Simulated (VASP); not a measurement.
# Energy of HfPbO$_{3}$ along an even scaling of the cell

System: HfPbO$_{3}$ (5 atoms in the cell).
Method: Kohn-Sham DFT of a periodic cell, PBEsol, VASP PAW PBE potentials, recommended, no spin polarisation (VASP 6.6.1).

The 7 runs differ only in the geometry, by an even scaling of the cell at fixed fractional positions. The structure derives from a Materials Project entry.

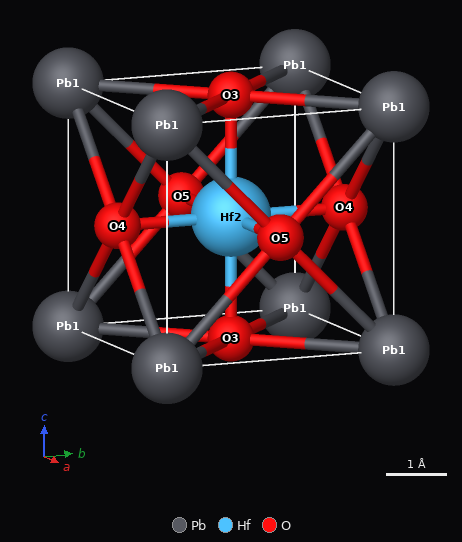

Figure 1. The structure of run 4 (ball-and-stick view of the cell of the calculation, seen slightly off an axis; atoms are numbered from 1 in the order of the input).

**INCAR of run 4**
```
PREC = Accurate
ENCUT = 520
EDIFF = 1E-7
ISMEAR = -1
SIGMA = 0.05
LREAL = False
LASPH = True
NELM = 80
ALGO = Normal
ISIF = 2
LWAVE = False
LCHARG = False
GGA = PS
NBANDS = 29
KPAR = 2
```

**KPOINTS of run 4**
```
regular mesh
0
Gamma
  7 7 7
```

**POSCAR of run 4**
```
HfPbO3
1.0
    4.1554810000      0.0000000000      0.0000000000
    0.0000000000      4.1554810000      0.0000000000
    0.0000000000      0.0000000000      4.1554810000
Pb Hf O
1 1 3
Direct
    0.0000000000      0.0000000000      0.0000000000
    0.5000000000      0.5000000000      0.5000000000
    0.5000000000      0.5000000000      0.0000000000
    0.5000000000      0.0000000000      0.5000000000
    0.0000000000      0.5000000000      0.5000000000
```

Command:
```bash
cat potpaw_PBE.64/Pb_d/POTCAR potpaw_PBE.64/Hf_pv/POTCAR potpaw_PBE.64/O/POTCAR > POTCAR
mpirun -np 2 vasp_std > vasp.out
```

Run 2 differs from it as follows:
```diff
-    4.1554810000      0.0000000000      0.0000000000
-    0.0000000000      4.1554810000      0.0000000000
-    0.0000000000      0.0000000000      4.1554810000
+    4.0993189667      0.0000000000      0.0000000000
+    0.0000000000      4.0993189667      0.0000000000
+    0.0000000000      0.0000000000      4.0993189667
```

**Results, with one run withheld**

| run | volume per atom (Å³) | free energy per atom, from the lowest run given (meV) | pressure (GPa) | gap on the mesh (eV) |
| --- | --- | --- | --- | --- |
| 1 | 13.490 | 4.71 | 5.14 | 2.82 |
| 2 | 13.777 | ? | ? | ? |
| 3 | 14.064 | 0.00 | −2.62 | 2.68 |
| 4 | 14.351 | 7.33 | −5.89 | 2.61 |
| 5 | 14.638 | 20.23 | −8.82 | 2.54 |
| 6 | 14.925 | 38.08 | −11.43 | 2.47 |
| 7 | 15.212 | 60.36 | −13.77 | 2.41 |

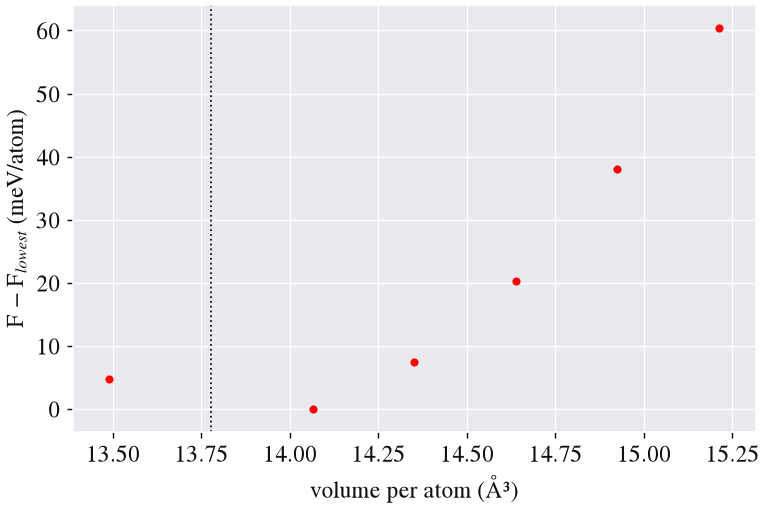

Figure 2. Free energy per atom of the runs given; the dotted line marks run 2.

What should run 2 give?

A cubic polynomial in V^(−2/3) (the Birch–Murnaghan form), fitted to the 6 runs given, misses them by at most 0.01 meV per atom. With x = V^(−2/3) − 0.16873 Å⁻², it reads F = 10.283 − 5224 x + 5.7604e+05 x² + 8.002e+05 x³ (meV per atom). At run 2 it gives −1.13 meV per atom, and the run itself gives −1.13. The slope of the fit gives a pressure −dF/dV of 1.24 GPa there, and the run prints 1.04 GPa. The two needn't agree exactly: the fit is approximate, and the printed stress carries an error of its own. The fit has its minimum at 13.871 Å³ per atom, where V d²F/dV² gives 181 GPa: the bulk modulus at this level, since symmetry fixes the shape and the positions. The gap on the mesh goes, without turning, from 2.82 eV in run 1 to 2.41 eV in run 7; run 2 has 2.75 eV. These are gaps of this functional on this mesh, which can miss the band edges; they aren't the measured gap.

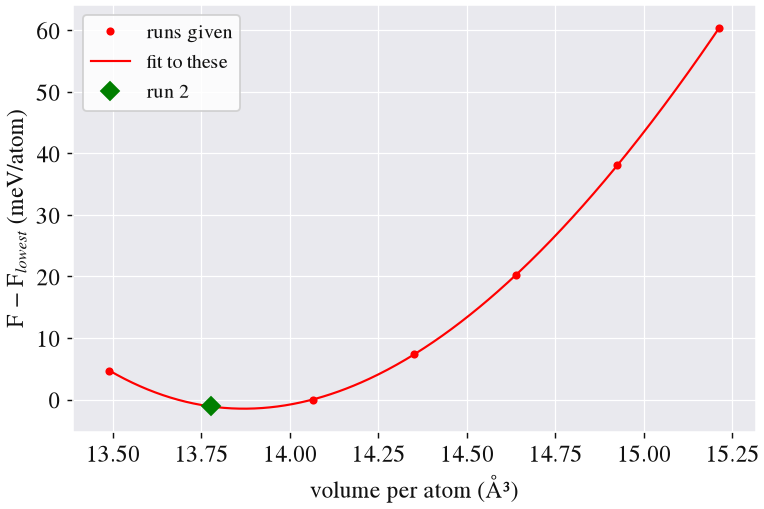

Figure 3. The fit and the withheld run.

**OSZICAR and lines of OUTCAR (run 2)**
```
N       E                     dE             d eps       ncg     rms          rms(c)
DAV:   1     0.421667721952E+03    0.42167E+03   -0.21671E+04  1160   0.161E+03
DAV:   2    -0.482156027230E+01   -0.42649E+03   -0.40216E+03  1291   0.452E+02
DAV:   3    -0.484713670150E+02   -0.43650E+02   -0.42640E+02  1401   0.141E+02
DAV:   4    -0.501580233406E+02   -0.16867E+01   -0.16788E+01  1433   0.285E+01
DAV:   5    -0.502117188300E+02   -0.53695E-01   -0.53675E-01  1467   0.514E+00    0.686E+01
DAV:   6    -0.433182049038E+02    0.68935E+01   -0.31230E+01  1472   0.349E+01    0.556E+01
DAV:   7    -0.431217429216E+02    0.19646E+00   -0.24302E+00  1285   0.905E+00    0.321E+01
DAV:   8    -0.430610423507E+02    0.60701E-01   -0.24471E-01  1614   0.547E+00    0.672E+00
DAV:   9    -0.430511869330E+02    0.98554E-02   -0.66430E-02  1499   0.182E+00    0.192E+00
DAV:  10    -0.430507957404E+02    0.39119E-03   -0.32268E-03  1588   0.874E-01    0.534E-01
DAV:  11    -0.430509158761E+02   -0.12014E-03   -0.61219E-04  1638   0.197E-01    0.750E-02
DAV:  12    -0.430509071828E+02    0.86933E-05   -0.62144E-05  1414   0.124E-01    0.183E-02
DAV:  13    -0.430509071728E+02    0.10037E-07   -0.60188E-06  1630   0.243E-02    0.741E-03
DAV:  14    -0.430509070588E+02    0.11394E-06   -0.50388E-07  1558   0.620E-03    0.219E-03
DAV:  15    -0.430509070509E+02    0.79249E-08   -0.17874E-08   835   0.153E-03
   1 F= -.43050907E+02 E0= -.43050907E+02  d E =-.508638E-10
[... from OUTCAR:]
  free energy    TOTEN  =       -43.05090705 eV
  energy without entropy =      -43.05090705  energy(sigma->0) =      -43.05090705
 E-fermi :   5.2647     XC(G=0): -11.4353     alpha+bet :-12.5269
  free  energy   TOTEN  =       -43.0509070509 eV
  energy  without entropy=      -43.0509070508  energy(sigma->0) =      -43.05090705
```

Notes: Spin–orbit coupling is left out, which matters for Hf and Pb.

Wall-clock times with 5 atoms in the input: PBEsol equation of state (6 runs), 17 to 20 s each; PBEsol single point, 18 s. They ran on 2 MPI ranks of Intel Xeon Platinum 8259CL (Skylake/Cascade Lake). The times give a sense of scale, and aren't a controlled comparison. The hosts were shared with other jobs.
